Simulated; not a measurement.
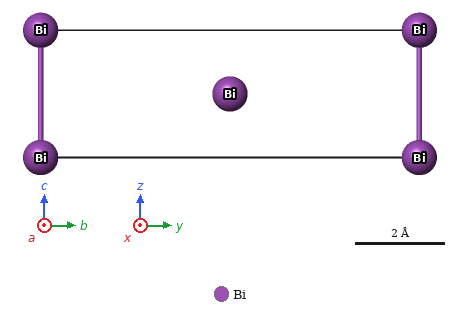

A scan of crystalline Bi (I4/mmm): the cell is strained along y alone, with the atoms kept at their fractional coordinates. x, y and z are the Cartesian axes of the input. The picture shows the reference cell. The picture is a ball-and-stick view of the conventional cell (2 times the calculation's cell), repeated 1 × 1 × 1 with one cell outlined, seen along the a axis. Lengths and directions refer to the drawn axes.

Computed with DFT PBEsol, scalar-relativistic, plane waves, PAW. (plane-wave cutoff 420 eV; k-point mesh 10 × 10 × 10; occupations gaussian; smearing width 0.05 eV; no spin polarisation). Energies (free energies at the smearing named) are counted from the cell as listed in its source, which wasn't relaxed.

```
CELL_PARAMETERS angstrom
-4.25748 4.25748 1.43056
4.25748 -4.25748 1.43056
4.25748 4.25748 -1.43056
ATOMIC_POSITIONS crystal
Bi 0.00000 0.00000 0.00000
```

### What energies does the calculation give (the strain: −0.1500, −0.0750, 0.0000, 0.0375, 0.1125)?

| strain | energy change (meV/atom) |
| --- | --- |
| −0.1500 | −31.0 |
| −0.0750 | −13.6 |
| 0.0000 | 0.0 |
| 0.0375 | 5.6 |
| 0.1125 | 14.5 |

Of the computed points the lowest is at the strain −0.15, −31.0 meV/atom. The energy is still falling at the end of the range, so the minimum along this coordinate lies there or beyond. The end points stand at −31.0 meV/atom (−0.15) and 14.5 meV/atom (0.1125). The distortion takes the space group from I4/mmm to Immm. At the strain −0.15 the cell of the drawing goes b 8.515 → 7.238 Å.

The computed profile:

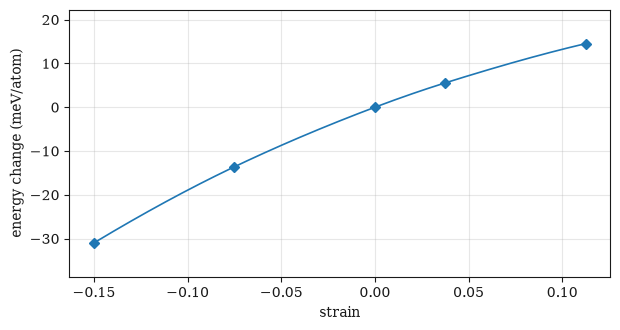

Run times: 5 of the runs behind this (PBEsol single point) needed 6.9 to 12 s of wall time each (median 9.8 s), on one thread (processor not recorded). Launch command: `dft run input.yaml --threads 1 --pin off --max-ram 1228MiB --backend cpu --events-out ev --progress --plain --runs-dir out`. The program was a development build.
